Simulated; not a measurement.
**AlAs: density, localisation and related maps**

Input

```
crystal:
  lattice:
    - [0.0, 2.8304, 2.8304]
    - [2.8304, 0.0, 2.8304]
    - [2.8304, 2.8304, 0.0]
  atoms:
    - { symbol: As, position: [0.75, 0.75, 0.75] }
    - { symbol: Al, position: [0.0, 0.0, 0.0] }
hamiltonian:
  xc:
    exchange: r2scan
    correlation: r2scan
    exx: { coeff: inverse_dielectric }
  pseudopotentials: { kind: paw }
kpoints:
  mp_grid: { grid: [5, 5, 5] }
  band_path:
    path:
      - [[0.0, 0.0, 0.0], [0.5, 0.0, 0.5], [0.5, 0.25, 0.75], [0.375, 0.375, 0.75], [0.0, 0.0, 0.0], [0.5, 0.5, 0.5], [0.625, 0.25, 0.625], [0.5, 0.25, 0.75], [0.5, 0.5, 0.5], [0.375, 0.375, 0.75]]
      - [[0.625, 0.25, 0.625], [0.5, 0.0, 0.5]]
    npoints: 4
scf:
  occupations: { method: fermi_dirac, width: 0.05 }
  n_extra_bands: 6
output:
  forces: true
  stress: true
  eigenvalues: true
  fatbands: false
  write_density: true
  write_potential: true
  elf: true
  volumetric_format: npy
```

Launched as:

```sh
dft run input.yaml --threads 2 --pin off --max-ram 5632MiB --backend cpu --events-out ev --progress --plain --runs-dir out
```

Below, planes, directions and counts refer to the conventional cell (a = 5.66 Å, b = 5.66 Å, c = 5.66 Å, α = 90.00°, β = 90.00°, γ = 90.00°).

Space group F-43m.

These are results of Kohn-Sham DFT of a periodic cell, r2SCAN-EpsX, built-in PAW, not measurements.

The density is the valence pseudo-density of a PAW calculation; it isn't the true density close to the nuclei.

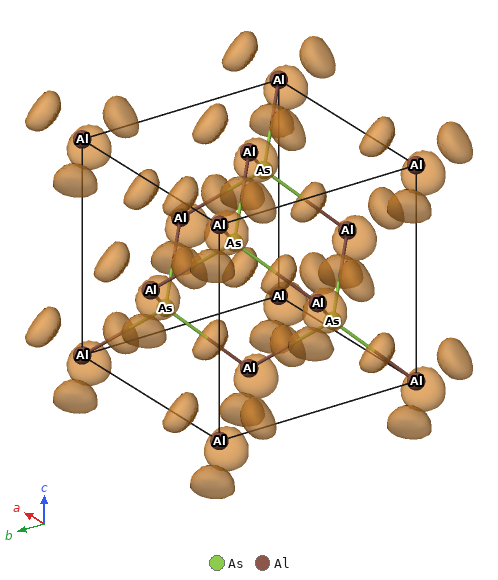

Figure 1. Isosurface of the electron localisation function at 0.85 (orange), seen at an oblique angle. Core shells and regions of very low density are left out. Sticks mark near contacts.

What do the ELF domains correspond to?

The ELF exceeds this value in 16 regions between bonded Al–As atoms (shared pairs), counted in one cell of 8 atoms. Any copies at cell faces, edges or corners count once.


Al–As (2.45 Å): the ELF peaks at about 0.95 between the atoms: a covalent bond.

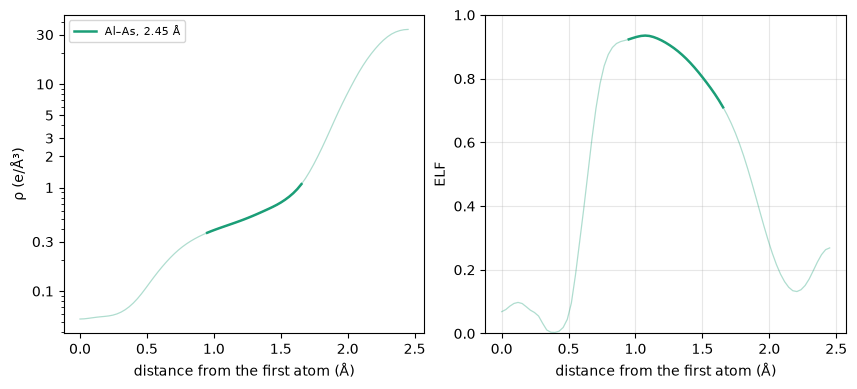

Figure 2. Valence pseudo-density and electron localisation function along straight lines between neighbouring atoms. Thin, pale parts lie inside the atomic spheres.

What can be read from the curves?

Al–As (2.45 Å): the density is about 0.49 e/Å³ at the midpoint; the ELF peaks at about 0.95 between the atoms; a shared electron pair.

Does the calculation make it a metal, or give it a gap?

It is gapped, with a Kohn–Sham gap of 2.6 eV on the k-point mesh, an upper bound to the gap of this method.

Timing: the r2SCAN-EpsX band structure behind this (2 atoms in its input) took 2.8 min of wall time on 2 threads of Arm Neoverse V2, with a peak memory of 1.2 GiB. The host was shared, so the time is rough. The program was a development build.
